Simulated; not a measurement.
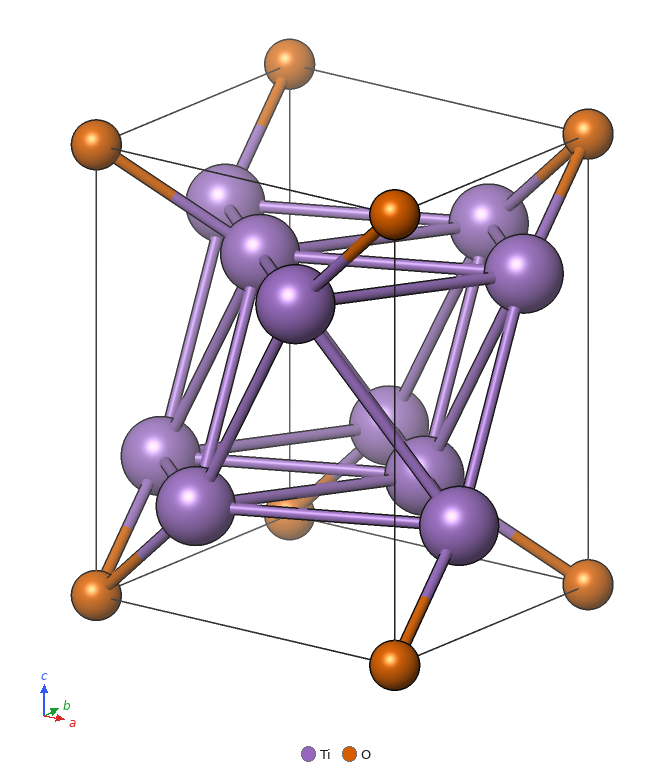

An orthographic ball-and-stick view of the structure, slightly off an axis. The conventional unit cell is outlined; an atom on or near a face, edge or corner is repeated at each equivalent position.

Lattice: a = 5.13 Å, b = 5.13 Å, c = 4.74 Å, α = 90.00°, β = 90.00°, γ = 120.00°.

Counted as bonded: O–Ti up to 2.62 Å, Ti–Ti up to 2.96 Å (cut-off distances).

Question: Determine the stoichiometry.

Answer: Ti6O. The cell holds 6 Ti, 1 O, counting shared atoms by their share.

Question: Which of the 230 space groups is it?

Answer: P-31m (No. 162), with Ti on 6k and O on 1a.

The cell started as a structure as deposited in the Crystallography Open Database. Earlier steps of the study, as a rule a relaxation of our own, may have changed the cell and positions, so they can lie some per cent off the listed ones. It was run through an electronic-structure code as a DFT input.

At this level of theory the run's own cell isn't at rest (compressed, at 16 GPa), so its distances can differ from those at equilibrium, the more so the softer the solid.

Cost: a run of the r2SCAN+U single point behind this (7 atoms in its input) took 81 s of wall time on 2 threads of AMD EPYC 7R43 (Zen 3), with a peak memory of 1 GiB. The host was shared, so the time is rough. The program was a development build.
